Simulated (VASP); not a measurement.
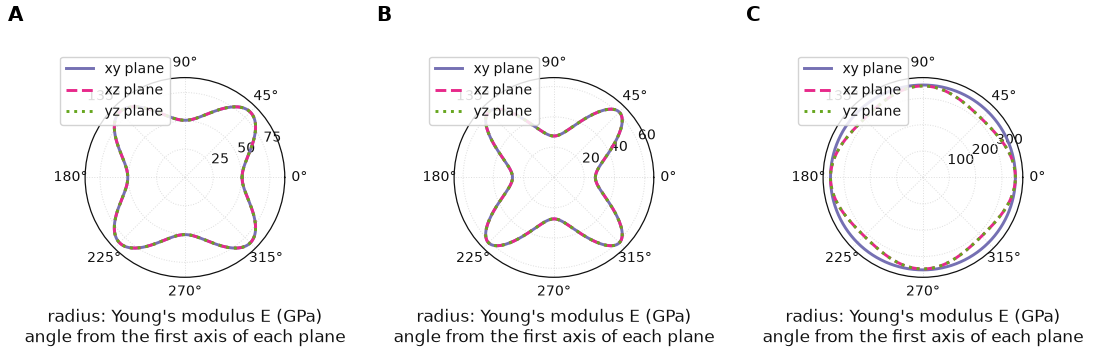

Each panel shows the Young's modulus as a function of direction in the xy, xz and yz planes for one of these solids: AlN, P6_3mc (No. 186), 10.4 Å³/atom; CuO, F-43m (No. 216), 11.1 Å³/atom; ZnSe, F-43m (No. 216), 22.7 Å³/atom.

Method: plane-wave DFT, no spin polarisation; elastic constants in Voigt order on the axes of the given cell (VASP 6.6.1). Level: r2SCAN.

Q: Match the panels to the solids.

A: A is ZnSe (E along x, y, z: 50.5, 50.5, 50.5 GPa); B is CuO (E along x, y, z: 27.4, 27.4, 27.4 GPa); C is AlN (E along x, y, z: 351, 351, 347 GPa).

Run times: 3 timed runs behind this (r2SCAN elastic-constant) took 22 to 72 min of wall time each, on one MPI rank of Intel Xeon 6975P-C (Granite Rapids) or Intel Xeon Platinum 8488C (Sapphire Rapids). Shared hosts.
